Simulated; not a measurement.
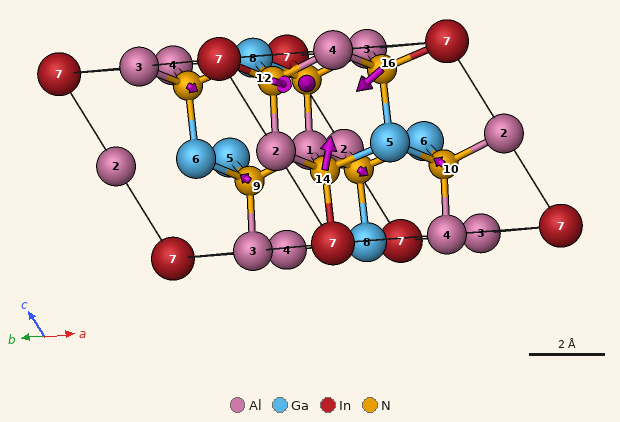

This is a relaxation of solid Al4InGa3N8 (set up in I-4m2). The starting structure is drawn; purple arrows show the displacements, magnified 10 times.

A ball-and-stick model of the cell of the calculation, seen from a free direction.

Case: 1 of 4 Ga sites taken by In, cell and atoms relaxed.

Computed with DFT LDA, scalar-relativistic, plane waves, PAW. (plane-wave cutoff 420 eV; k-point mesh 6 × 6 × 6; occupations gaussian; smearing width 0.02 eV; no spin polarisation; cell and atoms relaxed; force threshold 0.015 eV/Å; at most 60 steps)

Q: Which element moves most?

A: Nitrogen: up to 0.096 Å, against 0.007 Å for gallium.

Q: Describe the change and its energy.

A: Over 4 accepted moves (5 points after the start) the energy falls by 36.4 meV per atom. The largest force component goes from 2.6 to 0.013 eV/Å. The pressure goes from 1.89 to 0.00 GPa. At 1 point the geometry stayed and the basis and grid were re-selected for the new cell (energy shift of 0.1 meV per atom at most each time). The largest moves relative to the cell, 0.096 Å, are those of N atoms. By element the largest moves are N 0.096 Å, Ga 0.007 Å, Al 0.007 Å. In stays in place. The drawn cell changes as follows: a = b = c 6.302 → 6.304 Å (0.0 %), α 90.1° → 90.3°, β 120.0° → 119.9°, γ 120.0° → 119.9°; the volume changes by +0.2 %. Near-neighbour distances that change, for instance: In–N 1.976 → 2.069 Å, Ga–N 1.976 → 1.921 Å, Al–N 1.886 → 1.910 Å, Al–N 1.886 → 1.868 Å. Bond angles that change, for instance: N–Al–N 107.5° → 102.2°, N–Ga–N 105.9° → 101.6°, Al–N–In 109.3° → 106.3°. The space group stays I-4m2 (No. 119). The run took 2 min on 2 threads of AMD EPYC 7R43 64-Core Processor (Zen 3), on a shared host, peak memory 0.69 GiB.
